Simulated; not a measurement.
Run report: GaSb, geometry relaxation (part 2 of 2)

Continued. System: GaSb (slab, 8 atoms in the cell). Method: DFT PBEsol, scalar-relativistic, plane waves, PAW, no spin polarisation; cutoff 420 eV, 7×5×1 k-mesh, Gaussian smearing of 0.1 eV. The structure derives from an entry of the Crystallography Open Database. The input holds or restrains some coordinates. It belongs to a series of runs on one base structure; here: clean slab, lower half held.

Geometry of the input (Å; fractional positions):
```
4.3213  0.0000  0.0000
0.0000  6.1112  0.0000
0.0000  0.0000  23.4819
Ga 0.5000  0.5000  0.3620
Sb 0.0000  0.2500  0.3620
Ga 0.0000  0.0000  0.4540
Sb 0.5000  0.7500  0.4540
Ga 0.5000  0.5000  0.5460
Sb 0.0000  0.2500  0.5460
Ga 0.0000  0.0000  0.6380
Sb 0.5000  0.7500  0.6380
```

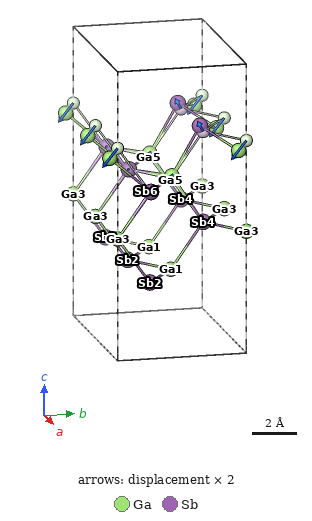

Fig. 1: Start (faint) and end (solid) with the displacements as blue arrows, magnified 2 times (ball-and-stick view of the 2 × 1 repeat of the cell, with the vacuum cut short, seen slightly off an axis). The energy falls by 57.1 meV per atom in 4 geometry steps. Largest force component left free by the constraints: 0.89 eV/Å at the start, 0.017 eV/Å at the end. The largest move is that of Ga7, 0.58 Å. Largest moves by element: Ga 0.58 Å, Sb 0.30 Å. The cell stays as it was. Among the contacts that change: Sb4–Ga5 2.646 → 2.723 Å, Sb6–Ga7 2.646 → 2.606 Å, Ga3–Sb6 2.646 → 2.667 Å, Ga7–Sb8 2.646 → 2.626 Å. Among the angles that change: Ga5–Sb8–Ga7 109.5° → 90.8°, Ga3–Sb6–Ga7 109.5° → 95.0°, Sb6–Ga7–Sb8 109.5° → 123.7°. (Atoms are counted from 1 in the order of the input.)

```
WARN: The output density's exchange-correlation potential varies sharply where the density is thin. Do not read a vacuum level from v_tot or v_xc, or from such a field of the output density. On a cell that repeats whose density bears no net charge and no dipole along the vacuum's axis use v_es (v_loc + v_h of the components); under efield.dipole_correction with no amplitude use v_es + v_field, which holds any external_charges[].barrier, or the levels of the report's work_function block, which leave it out; under a non-zero efield.amplitude the vacuum is tilted and has no level; on a cell that repeats and bears such a dipole with no correction it is tilted too, and efield.dipole_correction with no amplitude gives each side of its ramp a level where efield: is served; in a cell that repeats whose density bears a net charge (total_charge, or a fill off its count) it is curved and has none; of a slab under crystal.periodic whose density bears no net charge use v_es, which has a level on each side, short of where the two are joined; of another it falls or rises all the way out and has none; of a slab beside external_charges read slab_vacuum_level instead, which it has where they leave it neutral. The grid or the basis barely resolves most such structure, and the values can differ between equally converged runs; as a rule a tighter scf.convergence.dr2_threshold does not remove it. Where the density itself ripples (under the LDA too) a higher basis.ecutwfc lessens it. The files hold the spikes' plane waves up to the density's cutoff. Files: v_tot_of_output_density and the like, and their columns of v_z.tsv (output.write_potential); v_xc_of_output_density and the like, and their columns of v_comp_z.tsv (output.write_potential_components). Measured: with its Gaussian average of σ = 0.25 Å subtracted twice, the exchange-correlation potential is over 0.1 eV at 121 of the grid points where the equally averaged density (valence and model cores) is under 1e-3 e/Å³, and 0.203 eV at the most among them, at an averaged density of 9.0e-4 e/Å³. The input density's (outcome.potential() and, of a run that writes arrays, v_tot and v_xc) is over 0.1 eV, so measured, at 119 points of its own thin density, 0.203 eV at the most. See output.write_potential in the manual, Limitations
SCF converged after 6 iterations
Free energy (F): -40603.639323 eV
Harris-Foulkes:  -40603.639323 eV  (|F-HF|=2.65e-8)
Internal energy: -40603.637914 eV  (E = F + TS)
E sigma→0 (E₀):  -40603.638618 eV
Entropy (-TS):   -0.001409 eV (-0.176 meV/atom)
Fermi energy:    -0.039379 eV
Dipole field:    D = 0.006117 V/Å  (p = 0.020963 e·Å, saw-weighted, corrected)
Work function:   Φ+ = 4.3936 eV   Φ− = 4.5373 eV
Levels:          The Fermi level and band energies are counted from a zero that moves with the ramp; work functions are not
--- Per-component energies (eV) ---
  E_band       = -1893.807029
  E_kinetic    = 1289.667847
  E_local      = -85142.373041  (includes V_loc(G=0)·N_el)
  E_nonlocal   = 3156.808162
  E_hartree    = 41515.912298
  E_xc         = -820.550199
  E_vxc        = -613.890014  (∫ρ·V_xc dr)
  E_paw        = -25793.020504  (= ΣΔE_a)
  E_vpaw       = -3615.848995  (= ΣTr[D̂ρ^β])
  E_aug_tail   = -0.000465  (compensation charges beyond the density's cutoff)
  E_efield     = 0.000064  (sawtooth field / dipole correction)
  E_vefield    = 0.003323  (∫n·V_field dr)
  E_ewald      = 25185.138584
  E_core_change = 4.779339  (= ΣΔE_core)
  E_smearing   = -0.001409  (= −TS)
  E_closure    = 0.000000  (closes the sum)
  Σ components = -40603.639323   (vs F -40603.639323, Δ=0.00e0)
--- Forces (eV/Å), atoms counted from 1 ---
  atom   1  Ga     0.00000000    -0.69724983     1.04921202
  atom   2  Sb     0.00000000     0.05573295    -1.12063620
  atom   3  Ga     0.00000000     0.29697384     0.24254985
  atom   4  Sb     0.00000000     0.35939931    -0.18067644
  atom   5  Ga     0.00000000    -0.01168731    -0.00369535
  atom   6  Sb     0.00000000    -0.01313546     0.01662550
  atom   7  Ga     0.00000000     0.01408758    -0.00611359
  atom   8  Sb     0.00000000    -0.00411843     0.00277080
  max |Σ_I F_I| component: 3.66e-5 eV/Å
--- Band table (eV; the first three rows and the last of 12) ---
  k-point 0: bands = ["-28.7711", "-28.7606", "-28.7604", "-28.7577", "-28.7474", "-28.7456", "-28.7400", "-28.7318", "-28.7302", "-28.7150", "-28.4776", "-28.4546", "-28.4281", "-28.4073", "-28.3969", "-28.2908", "-28.2821", "-28.1821", "-28.1672", "-28.1423", "-15.2219", "-15.1697", "-15.1583", "-15.1452", "-15.1338", "-15.1062", "-15.1047", "-15.0837", "-15.0831", "-15.0605", "-15.0567", "-15.0364", "-15.0289", "-15.0254", "-15.0202", "-14.9683", "-14.9586", "-14.9286", "-14.9097", "-14.9036", "-11.1709", "-10.2778", "-9.3202", "-8.9503", "-6.5716", "-5.6487", "-4.1601", "-3.0981", "-2.8270", "-2.3102", "-2.2992", "-1.5360", "-1.2576", "-0.6377", "-0.5686", "-0.1368", "0.3784", "1.0503", "1.4782", "1.6838", "2.1898", "2.3368", "2.8670", "3.2147", "3.5994", "3.9295", "4.1171", "4.3063"]
  k-point 1: bands = ["-28.7711", "-28.7604", "-28.7603", "-28.7578", "-28.7476", "-28.7454", "-28.7400", "-28.7318", "-28.7302", "-28.7150", "-28.4776", "-28.4546", "-28.4281", "-28.4073", "-28.3969", "-28.2908", "-28.2821", "-28.1820", "-28.1672", "-28.1423", "-15.2228", "-15.1698", "-15.1584", "-15.1450", "-15.1339", "-15.1063", "-15.1021", "-15.0829", "-15.0824", "-15.0615", "-15.0589", "-15.0360", "-15.0283", "-15.0257", "-15.0201", "-14.9694", "-14.9592", "-14.9288", "-14.9096", "-14.9034", "-11.0418", "-10.1959", "-9.4667", "-9.2671", "-6.1336", "-5.7450", "-4.4579", "-3.0109", "-2.7062", "-2.1948", "-2.1622", "-1.4566", "-1.1978", "-0.7284", "-0.4584", "-0.3948", "0.4223", "0.9795", "1.2854", "1.5994", "2.0172", "2.4054", "2.8422", "3.5911", "3.7097", "3.9455", "4.1938", "4.2093"]
  k-point 2: bands = ["-28.7711", "-28.7603", "-28.7602", "-28.7581", "-28.7478", "-28.7453", "-28.7400", "-28.7318", "-28.7302", "-28.7150", "-28.4776", "-28.4546", "-28.4281", "-28.4073", "-28.3969", "-28.2908", "-28.2821", "-28.1820", "-28.1672", "-28.1423", "-15.2241", "-15.1700", "-15.1587", "-15.1446", "-15.1340", "-15.1063", "-15.0972", "-15.0827", "-15.0800", "-15.0636", "-15.0629", "-15.0352", "-15.0275", "-15.0260", "-15.0200", "-14.9710", "-14.9602", "-14.9291", "-14.9095", "-14.9032", "-10.6676", "-10.1283", "-9.9156", "-9.5637", "-5.8346", "-5.4669", "-4.6813", "-3.7728", "-2.0076", "-1.7699", "-1.6386", "-1.2823", "-1.1342", "-1.0548", "-0.8785", "-0.4421", "0.0851", "0.7360", "1.1343", "1.7132", "2.0555", "2.7333", "2.9639", "3.3416", "3.9111", "4.0386", "4.3394", "4.5529"]
  k-point 11: bands = ["-28.7682", "-28.7618", "-28.7596", "-28.7571", "-28.7489", "-28.7467", "-28.7384", "-28.7300", "-28.7280", "-28.7160", "-28.4739", "-28.4557", "-28.4297", "-28.4070", "-28.3956", "-28.2875", "-28.2835", "-28.1817", "-28.1684", "-28.1407", "-15.2136", "-15.1666", "-15.1539", "-15.1406", "-15.1396", "-15.1222", "-15.1115", "-15.0983", "-15.0743", "-15.0568", "-15.0520", "-15.0343", "-15.0315", "-15.0242", "-15.0182", "-14.9599", "-14.9523", "-14.9455", "-14.9143", "-14.8963", "-9.7484", "-9.5378", "-9.0326", "-8.7674", "-6.3955", "-6.2562", "-6.1730", "-5.9490", "-3.1795", "-2.9970", "-2.5687", "-2.3181", "-1.9405", "-1.5931", "-1.1965", "-0.5868", "0.1758", "1.0567", "1.9425", "2.3849", "2.5647", "3.3190", "3.6233", "3.9193", "4.1923", "4.4776", "4.8929", "5.0188"]
--- Relaxed structure (5 steps of the walk, 5 accepted, 0 SCFs on fresh bases) ---
  F+E_penalty+E_count = -40603.63932268 eV   max|allowed force component| = 1.663e-2 eV/Å
  atoms:
    - { symbol: Ga, position: [0.5, 0.5, 0.3619803697] }
    - { symbol: Sb, position: [0.0, 0.25, 0.3619803697] }
    - { symbol: Ga, position: [0.0, 0.0, 0.45399345659999996] }
    - { symbol: Sb, position: [0.5, 0.7499999999999999, 0.45399345659999996] }
    - { symbol: Ga, position: [0.5, 0.5081490307869356, 0.5513692822974631] }
    - { symbol: Sb, position: [0.0, 0.25960505700366576, 0.5452951363597651] }
    - { symbol: Ga, position: [0.0, -0.05997941302601897, 0.6187945652256601] }
    - { symbol: Sb, position: [0.5, 0.7257251537313247, 0.6492624411857] }
```

**Trajectory as extended XYZ (Å, eV, eV/Å), 5 frames, from step=1 to step=5**
```
8
Lattice="4.3213 0.0000 0.0000 0.0000 6.1112 0.0000 0.0000 0.0000 23.4819" Properties=species:S:1:pos:R:3:forces:R:3 step=1 energy=-40603.18217
Ga    2.1606    3.0556    8.5000    0.0000  -0.5143   0.8855
Sb    0.0000    1.5278    8.5000    0.0000   0.0053  -0.8306
Ga    0.0000    0.0000   10.6606    0.0000   0.0456   0.0035
Sb    2.1606    4.5834   10.6606    0.0000   0.4633  -0.4425
Ga    2.1606    3.0556   12.8213    0.0000   0.0456  -0.0034
Sb    0.0000    1.5278   12.8213    0.0000   0.4633   0.4425
Ga    0.0000    0.0000   14.9819    0.0000  -0.5143  -0.8855
Sb    2.1606    4.5834   14.9819    0.0000   0.0053   0.8306
8
Lattice="4.3213 0.0000 0.0000 0.0000 6.1112 0.0000 0.0000 0.0000 23.4819" Properties=species:S:1:pos:R:3:forces:R:3 step=2 energy=-40603.47406
Ga    2.1606    3.0556    8.5000    0.0000  -0.6313   0.9892
Sb    0.0000    1.5278    8.5000    0.0000   0.0329  -0.9854
Ga    0.0000    0.0000   10.6606    0.0000   0.3061   0.3394
Sb    2.1606    4.5834   10.6606    0.0000   0.5332  -0.4092
Ga    2.1606    3.0995   12.8537    0.0000   0.2103   0.2853
Sb    0.0000    1.6058   12.8555    0.0000  -0.0171  -0.0478
Ga    0.0000   -0.1124   14.8228    0.0000  -0.3828  -0.5091
Sb    2.1606    4.5327   15.1341    0.0000  -0.0514   0.3386
8
Lattice="4.3213 0.0000 0.0000 0.0000 6.1112 0.0000 0.0000 0.0000 23.4819" Properties=species:S:1:pos:R:3:forces:R:3 step=3 energy=-40603.60621
Ga    2.1606    3.0556    8.5000    0.0000  -0.6909   1.0246
Sb    0.0000    1.5278    8.5000    0.0000   0.0579  -1.0750
Ga    0.0000    0.0000   10.6606    0.0000   0.3708   0.3643
Sb    2.1606    4.5834   10.6606    0.0000   0.4876  -0.3030
Ga    2.1606    3.1398   12.9125    0.0000   0.0425   0.2404
Sb    0.0000    1.6217   12.8333    0.0000  -0.0568  -0.0879
Ga    0.0000   -0.2296   14.6670    0.0000  -0.1865  -0.1998
Sb    2.1606    4.4946   15.2325    0.0000  -0.0240   0.0365
8
Lattice="4.3213 0.0000 0.0000 0.0000 6.1112 0.0000 0.0000 0.0000 23.4819" Properties=species:S:1:pos:R:3:forces:R:3 step=4 energy=-40603.63765
Ga    2.1606    3.0556    8.5000    0.0000  -0.6867   1.0509
Sb    0.0000    1.5278    8.5000    0.0000   0.0509  -1.1020
Ga    0.0000    0.0000   10.6606    0.0000   0.2828   0.2440
Sb    2.1606    4.5834   10.6606    0.0000   0.3245  -0.1412
Ga    2.1606    3.0906   12.9538    0.0000   0.0560  -0.0153
Sb    0.0000    1.5717   12.8179    0.0000   0.0250   0.0043
Ga    0.0000   -0.3541   14.5732    0.0000  -0.0524  -0.0463
Sb    2.1606    4.4279   15.2564    0.0000   0.0010   0.0066
8
Lattice="4.3213 0.0000 0.0000 0.0000 6.1112 0.0000 0.0000 0.0000 23.4819" Properties=species:S:1:pos:R:3:forces:R:3 step=5 energy=-40603.63932
Ga    2.1606    3.0556    8.5000    0.0000  -0.6973   1.0492
Sb    0.0000    1.5278    8.5000    0.0000   0.0557  -1.1206
Ga    0.0000    0.0000   10.6606    0.0000   0.2970   0.2425
Sb    2.1606    4.5834   10.6606    0.0000   0.3594  -0.1807
Ga    2.1606    3.1054   12.9472    0.0000  -0.0117  -0.0037
Sb    0.0000    1.5865   12.8046    0.0000  -0.0131   0.0166
Ga    0.0000   -0.3665   14.5305    0.0000   0.0141  -0.0061
Sb    2.1606    4.4351   15.2459    0.0000  -0.0041   0.0028
```

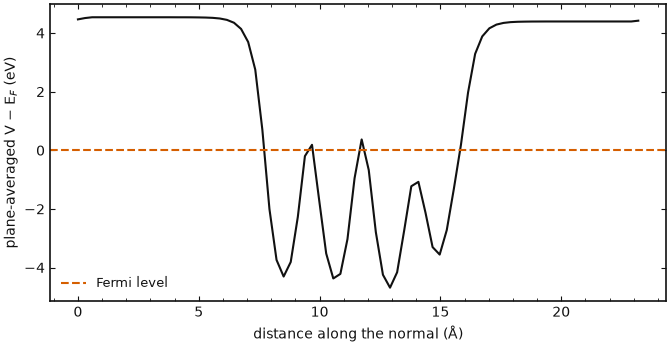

Fig. 2: Plane average of the electrostatic potential energy of an electron across the cell, from the Fermi level. The vacuum level lies 4.39 eV above the Fermi level on the upper side and 4.54 eV on the lower.

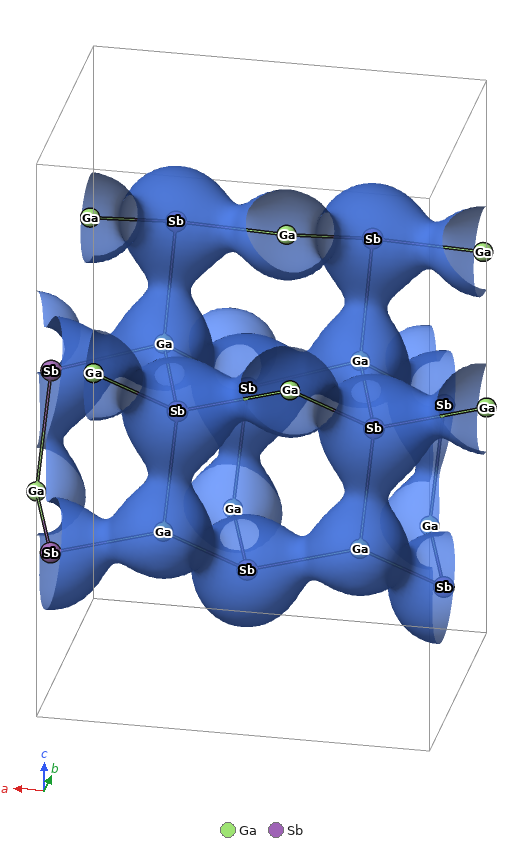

Fig. 3: Isosurface of the valence charge density (pseudo) at 0.3 e/Å³ (blue), seen at an oblique angle. Sticks mark near contacts. At this value the density is joined into sheets; it holds about 85 % of the electrons treated as valence (semicore included). On the grid the lowest density along these lines, outside the cores, is 0.42 e/Å³ (Ga–Sb, 2.61 Å), 0.39 e/Å³ (Ga–Sb, 2.66 Å) and 0.35 e/Å³ (Ga–Sb, 2.72 Å). The fields are those of the smooth PAW valence density.

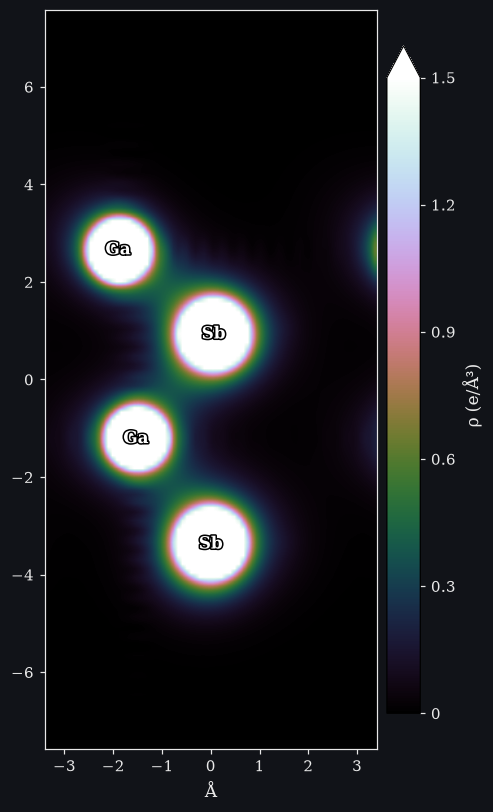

Fig. 4: Valence pseudo-density on the (100) plane of the calculation cell, a cut from vacuum to vacuum. Atoms in the plane: Sb and Ga. Ga–Sb (2.61 Å): ρ at the midpoint is about 0.44 e/Å³. Ga–Sb (2.65 Å): ρ at the midpoint is about 0.39 e/Å³. The density dies away to nearly zero in the vacuum.

**Key numbers**

```tsv
quantity	value
outcome	converged under the restraints of the input
electrons treated	112
free energy	−40603.6393 eV
vacuum level above the Fermi level, top face	4.39 eV
vacuum level above the Fermi level, bottom face	4.54 eV
Fermi energy	−0.039 eV
gap on the k-point mesh	0.22 eV
final volume	620.12 Å³
vacuum level above the Fermi level (upper face)	4.39 eV
largest force (length of the vector) at the end, held atoms and coordinates included	1.260 eV/Å
wall time	95 s (CPU time 3.1 min)
peak memory	1.2 GiB
```

**Notes**

Warnings of the run: the exchange-correlation potential is rough where the density is thin.
